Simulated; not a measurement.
```
CELL_PARAMETERS angstrom
3.20552 0.00000 0.00000
-1.60276 2.77606 0.00000
0.00000 0.00000 21.87124
ATOMIC_POSITIONS crystal
W 0.00000 0.00000 0.15288
W 0.33333 0.66667 0.44899
Se 0.00000 0.00000 0.52661
Se 0.00000 0.00000 0.37130
S 0.33333 0.66667 0.08221
S 0.33333 0.66667 0.22362
```

Space group P3m1; a structure from a database of computed crystals, not necessarily the ambient phase; changed on purpose from its base cell (volume × 0.97, shape and atoms relaxed).

The calculation used an electronic-structure code, DFT PBEsol, scalar-relativistic, plane waves, PAW.

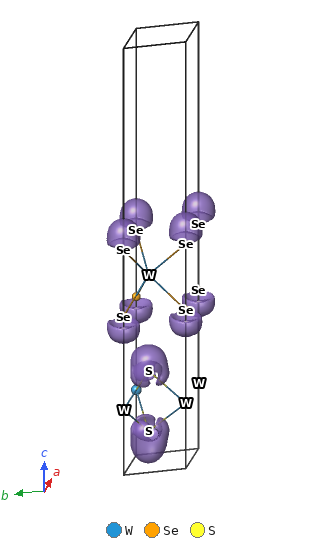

WSeS. Isosurface of the electron localisation function at 0.8 (purple), seen at an oblique angle. Only the valence region is drawn (cores and ρ < 0.01 e/Å³ removed). Sticks mark near contacts.

Where are the electrons localised?

At this value the surface marks out two lobes on Se, pointing away from the bonds (lone pairs) and two regions wrapped around S (the valence shell of each), counted in one cell of 6 atoms. Regions shared between cells count once. Profiles from the grid: W–S (2.41 Å): the ELF peaks at about 0.85 in the valence shell of S, 0.8 Å from its nucleus, and is about 0.50 at the midpoint. W–Se (2.51 Å): the ELF is about 0.50 at the midpoint.

Does the calculation make it a metal, or give it a gap?

It is gapped, with a Kohn–Sham gap of 0.98 eV at the computed k-points (the band edges may lie off the mesh, which would make the gap smaller).

The PBEsol fixed-volume relaxation behind this (6 atoms in its input) took 1.9 min of wall time on 2 threads of Arm Neoverse V1, with a peak memory of 0.61 GiB. The command was `dft run input.yaml --threads 2 --pin off --max-ram 5120MiB --backend cpu --events-out ev --progress --plain --runs-dir out`. The host was shared with other jobs. The program was a development build.
